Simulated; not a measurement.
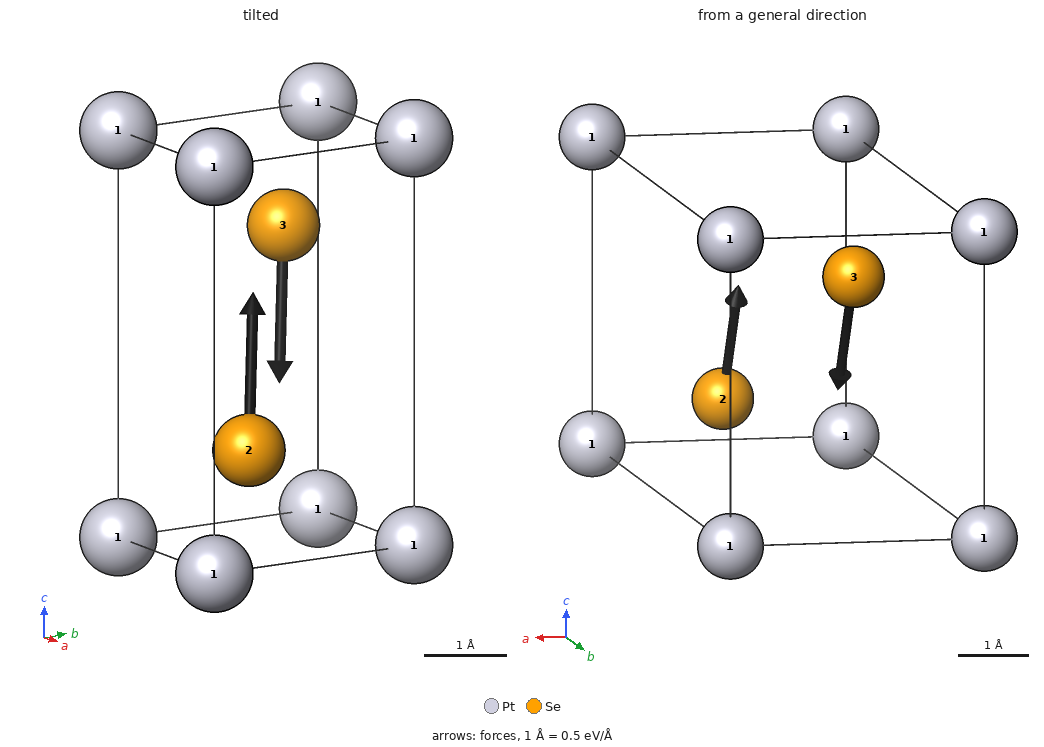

A spheres-only rendering, viewed slightly off an axis and from a general direction. The box is the cell (the run's own, in a reduced setting); atoms on or close to its faces, edges and corners are drawn wherever they repeat. The arrows are the computed forces on the atoms.

System: PtSe2. Computed with an electronic-structure code, DFT PBE, scalar-relativistic, plane waves, PAW. Settings: a kinetic-energy cutoff of 420 eV, k-points about 0.16 Å⁻¹ apart, Gaussian smearing of 0.15 eV, no spin polarisation.

Is the structure at rest?

No. The atoms still feel forces of up to about 0.77 eV/Å, far above a usual threshold of 0.01 to 0.03 eV/Å.

Which atom carries the strongest force?

Se2 and Se3, about 0.77 eV/Å.

Origin of the cell: a structure as deposited in the Crystallography Open Database. The cell was then strained or its atoms displaced on purpose. A calculation with the program used it as input.

The PBE single point behind this (3 atoms in its input) took 10 s (wall time) on one thread of AMD EPYC 9R45 (Zen 5), with a peak memory of 0.78 GiB. The host was shared, and the program was a development build.
